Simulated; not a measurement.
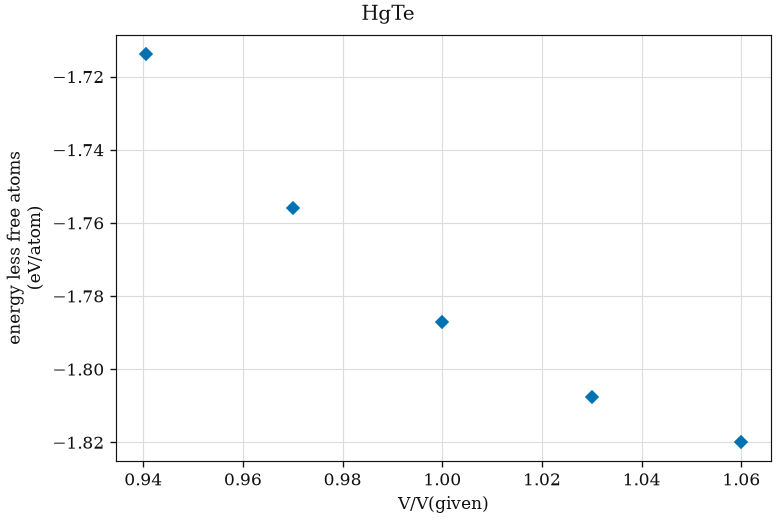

The figure shows the energy less free atoms against V/V(given) for HgTe, space group F-43m (No. 216).

Structure:
```yaml
crystal:
  lattice:
    - [0.00000, 3.22350, 3.22350]
    - [3.22350, 0.00000, 3.22350]
    - [3.22350, 3.22350, 0.00000]
  atoms:
    - { symbol: Hg, position: [0.00000, 0.00000, 0.00000] }
    - { symbol: Te, position: [0.75000, 0.75000, 0.75000] }
```

Calculation: periodic Kohn-Sham DFT of a crystal at fixed atoms, scaled to the stated factor times the given cell; pressure positive in compression, energy less spherical unpolarised free atoms. Level: PBE, no spin-orbit coupling.

```csv
setting,value
method,all-electron LAPW
relativity,scalar
k mesh,9×9×9
occupations,Fermi–Dirac
smearing width,0.05 eV
basis error target,0.5 (meV/atom)
nucleus,Gaussian
```

V(given) is 33.50 Å³/atom.

From this curve and the settings, what does the calculation give for the pressure at the same points?

The pressure falls from 7.906 GPa at V/V(given) 0.941 to 1.319 GPa at 1.060.

```
V/V(given)  pressure (GPa)
     0.941           7.906
     0.970           5.844
     1.000           4.074
     1.030           2.580
     1.060           1.319
```

Limits of the calculation: no spin-orbit coupling on heavy atoms; the volumes run don't bracket the minimum of the energy, so any equilibrium value is extrapolated.

Cost: 5 timed runs behind this (inputs of 2 atoms) took 30 to 43 s of wall time each (median 31 s), on one thread (processor not recorded). The program was a development build.
